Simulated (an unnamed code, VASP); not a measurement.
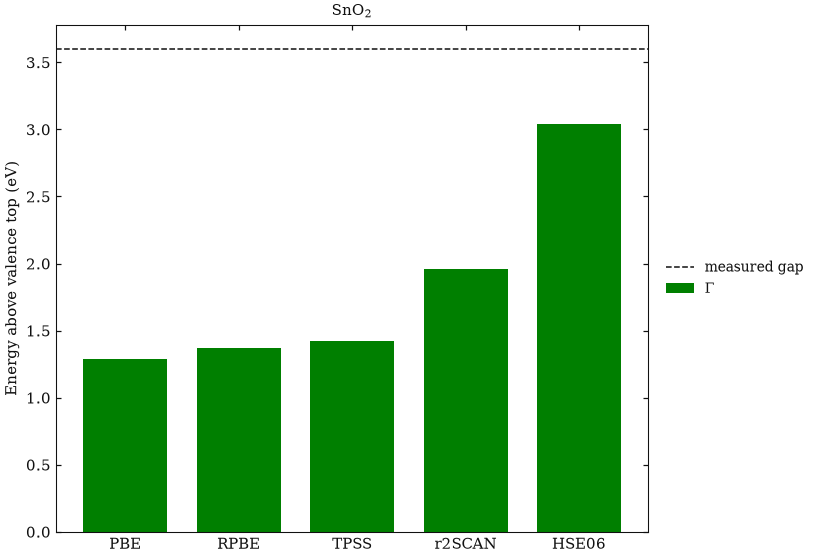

Lowest conduction level at Γ, counted from the valence-band top at Γ, by several methods on one cell of rutile-type SnO₂, space group P4_2/mnm (No. 136), 6 atoms in the cell; a = 4.738 Å, c = 3.187 Å (tetragonal axes). All runs are without spin-orbit coupling and carry no moments. The cell is at 11 GPa in PBE. The dashed line is the measured gap, 3.60 eV (doi:10.3390/ma12142315).

| method | program | Γ (eV) |
| --- | --- | --- |
| PBE | unnamed code | 1.29 |
| RPBE | unnamed code | 1.37 |
| TPSS | VASP | 1.42 |
| r2SCAN | unnamed code | 1.96 |
| HSE06 | unnamed code | 3.04 |

> What does B3LYP give? It was run as: B3LYP, unnamed-code PAW, 3×3×5 k mesh, 420 eV cutoff, Fermi-Dirac smearing of 0.05 eV (unnamed code).

Exact exchange opens the gap over the semilocal values shown, the highest of which is 1.96 eV (r2SCAN) at Γ. B3LYP gives 3.30 eV at Γ, which is +2.01 eV from PBE at Γ.

> How far does each method lie from the measured gap?

The misses are −2.31 eV for PBE, −2.23 eV for RPBE, −2.18 eV for TPSS, −1.64 eV for r2SCAN, −0.56 eV for HSE06 and −0.30 eV for B3LYP. B3LYP is closest on these settings. The measured value also holds zero-point and thermal shifts and spin-orbit coupling, which these runs lack.

> How do the methods rank at Γ?

From low to high: PBE 1.29, RPBE 1.37, TPSS 1.42, r2SCAN 1.96, HSE06 3.04, B3LYP 3.30 eV. Too close to rank are RPBE against TPSS (different programs, potentials and cutoffs).

Settings. PBE: unnamed-code PAW earlier set, 6×6×8 k mesh, 900 eV cutoff, Fermi-Dirac smearing of 0.05 eV (unnamed code). RPBE: RPBE with D4 dispersion, unnamed-code PAW, 6×6×8 k mesh, 420 eV cutoff, Fermi-Dirac smearing of 0.05 eV (unnamed code). TPSS: VASP PAW PBE potentials, release 64 (Sn_d, O), 6×6×8 k mesh, 520 eV cutoff, Fermi-Dirac smearing of 0.05 eV (VASP 6.6.1). r2SCAN: r2SCAN with D4 dispersion, unnamed-code PAW, 6×6×8 k mesh, 500 eV cutoff, Fermi-Dirac smearing of 0.05 eV (unnamed code). HSE06: unnamed-code PAW, 4×4×6 k mesh, 420 eV cutoff, Fermi-Dirac smearing of 0.05 eV (unnamed code).

These are six of the 23 methods that were run on this cell. Runs that lie over 0.07 eV from the median of the programs for their method weren't drawn. The runs come from different programs and meshes, which adds differences of its own. RPBE, TPSS, r2SCAN, HSE06 and B3LYP: the PAW data sets were made with another functional. LDA, GGA and most meta-GGA functionals understate gaps. B3LYP: the k mesh is coarse, so the values aren't converged, least of all with exact exchange.

Wall times: RPBE+D4 single point in the unnamed code, 1.3 s on 2 threads; r2SCAN+D4 single point in the unnamed code, 10 s on 2 threads; PBE band structure in the unnamed code, 33 s on 2 threads; B3LYP single point in the unnamed code, 52 s on 2 threads; HSE06 band structure in the unnamed code, 75 s on one NVIDIA H100 GPU, with 2 threads. They ran on 1 to 2 threads of various AMD EPYC, Arm Neoverse and Intel Xeon processors, plus one NVIDIA H100 GPU for one of the runs. The times give a sense of scale, and aren't a controlled comparison. The hosts were shared, so the times are rough. The unnamed code was a development build.
